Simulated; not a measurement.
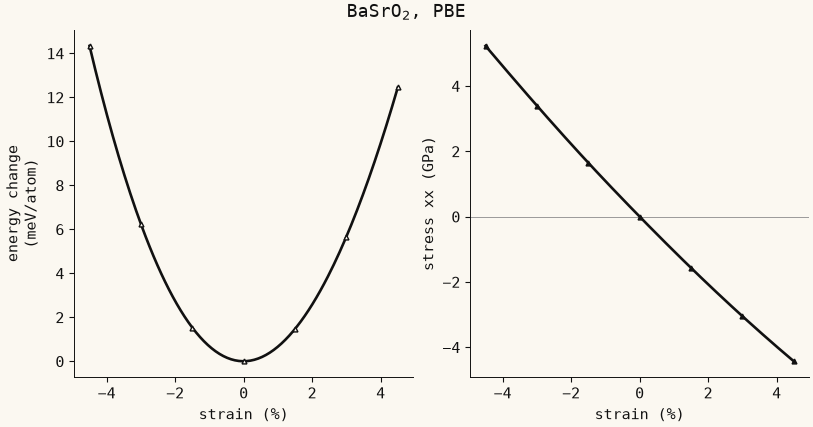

The picture above shows the energy change and stress xx against strain for BaSrO₂, space group P4/mmm (No. 123).

Cell as given: a = 3.822 Å, b = 3.822 Å, c = 5.399 Å, α = 90.00°, β = 90.00°, γ = 90.00°; 4 atoms.

Calculation: energy, stress and cell of a relaxed crystal along a series of strains, atoms and what the cell freedom names relaxed within the symmetry; stress is positive in compression; plane waves with PAW datasets, Γ-centred k mesh; energies extrapolated to zero smearing. Level: PBE, no spin polarisation.

wave cutoff 420 eV; k mesh 8×8×6; occupations Gaussian; smearing width 0.02 eV; strain kind uniaxial along a; cell freedom lengths b and c free, angles held.

Give the values behind the plot as a table.

| strain (%) | energy change (meV/atom) | stress xx (GPa) |
| --- | --- | --- |
| −4.5 | 14.34 | 5.23 |
| −3.0 | 6.24 | 3.40 |
| −1.5 | 1.53 | 1.65 |
| 0.0 | 0.00 | 0.00 |
| 1.5 | 1.47 | −1.57 |
| 3.0 | 5.67 | −3.05 |
| 4.5 | 12.45 | −4.43 |

Wall-clock times with 4 atoms in the input: PBE single point, 6.5 s; PBE cell relaxation (6 runs), 44 to 59 s each. They ran on one thread of Arm Neoverse V1. Each time covers all that its run computed. The hosts were shared, and the program was a development build.
